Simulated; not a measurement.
NiPt

The calculation's input:

```
crystal:
  lattice:
    - [1.3535998424, 0.7815012334, 4.2296453483]
    - [-1.3535998424, 0.7815012334, 4.2296453483]
    - [0.0, -1.5630024668, 4.2296453483]
  atoms:
    - { symbol: Ni, position: [0.0, 0.0, 0.0], spin: -1.07 }
    - { symbol: Pt, position: [0.5, 0.5, 0.5], spin: -0.25 }
basis:
  ecutwfc: 500
kpoints:
  mp_grid: { grid: [18, 18, 18] }
hamiltonian:
  xc: r2scan
scf:
  occupations: { method: gaussian, width: 0.1 }
output:
  forces: true
  stress: true
  eigenvalues: true
  populations: true
  write_density: true
  write_potential: true
  elf: true
  volumetric_format: npy
magnetization:
  spin_polarized: true
relax:
  adjacent_minimum: "off"
  f_tol: 0.005
  max_steps: 80
  cell: { stress_tol: 0.05 }
```

Run with:

```sh
dft run input.yaml --threads 1 --pin off --max-ram 2560MiB --backend cpu --events-out ev --progress --plain --runs-dir out
```

Below, planes, directions and counts refer to the conventional cell (a = 2.70 Å, b = 2.70 Å, c = 12.70 Å, α = 90.00°, β = 90.00°, γ = 120.00°).

The fields are those of the run's last geometry, not of the input's.

Space group R-3m; a cell that goes back to a database of computed crystals (as listed there, or changed since), not necessarily the ambient phase; spin-polarised.

Computed with an electronic-structure code, DFT r2SCAN, scalar-relativistic, plane waves, PAW.

The density is the valence pseudo-density of a PAW calculation; it isn't the true density close to the nuclei.

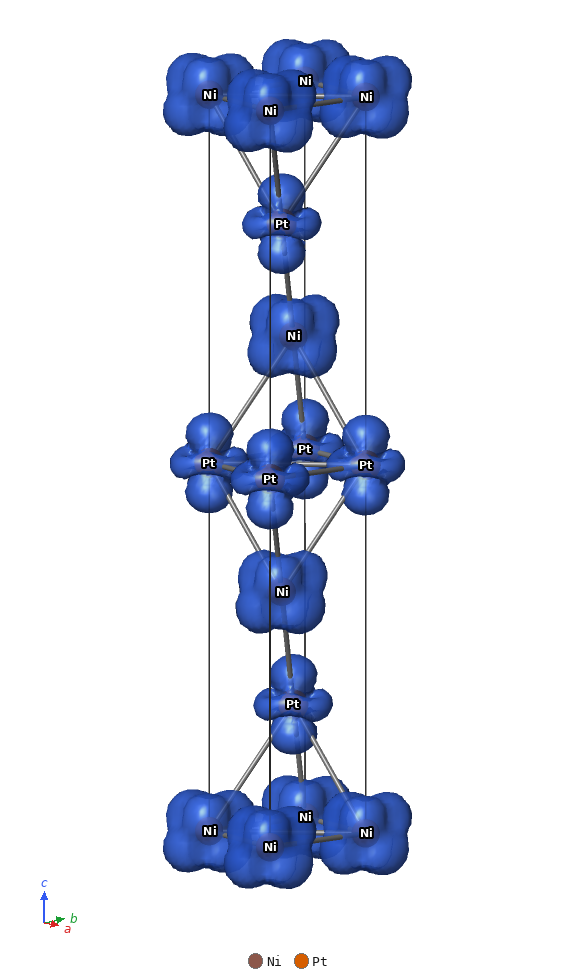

Figure 1. Isosurface of the spin density (up minus down) at −0.08 e/Å³ (blue), seen slightly off an axis. Sticks mark near contacts.

Question: Describe the spin distribution.

Answer: The largest spin moments sit on Ni: −1.0 μB (×3) in one cell of 6 atoms, with smaller moments on Pt (up to −0.25 μB): parallel main moments, as the calculation's own cell holds one site of this kind. The cell of the calculation (2 atoms) carries 1.2 μB of net spin moment.

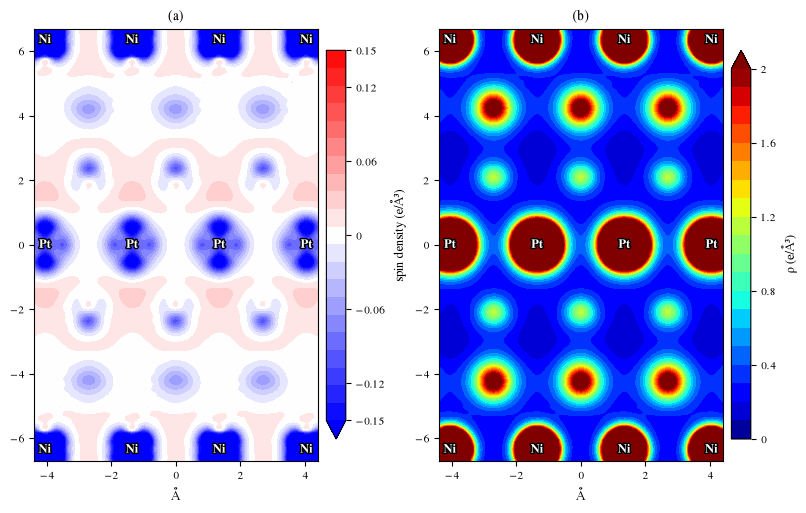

Figure 2. (a) spin density (up minus down); (b) valence electron density on the (100) plane of the conventional cell.

Question: Read the bonding off the picture.

Answer: The section cuts through Ni and Pt sites.
Atoms just off the plane (Ni, 0.8 Å away and Pt, 0.8 Å away) can leave unmarked features too.
Pt–Pt (2.70 Å): ρ is about 0.43 e/Å³ halfway.
Ni–Ni (2.70 Å): the density is about 0.23 e/Å³ at the midpoint.
Between the atoms the lowest density in this plane is 0.13 e/Å³.

Question: Does the calculation make it a metal, or give it a gap?

Answer: It is metallic or semimetallic at this level of theory: no gap opens.

Run time: the r2SCAN cell relaxation behind this (2 atoms in its input) took 13 min on one thread of Arm Neoverse V1. The host was shared with other jobs. The program was a development build.
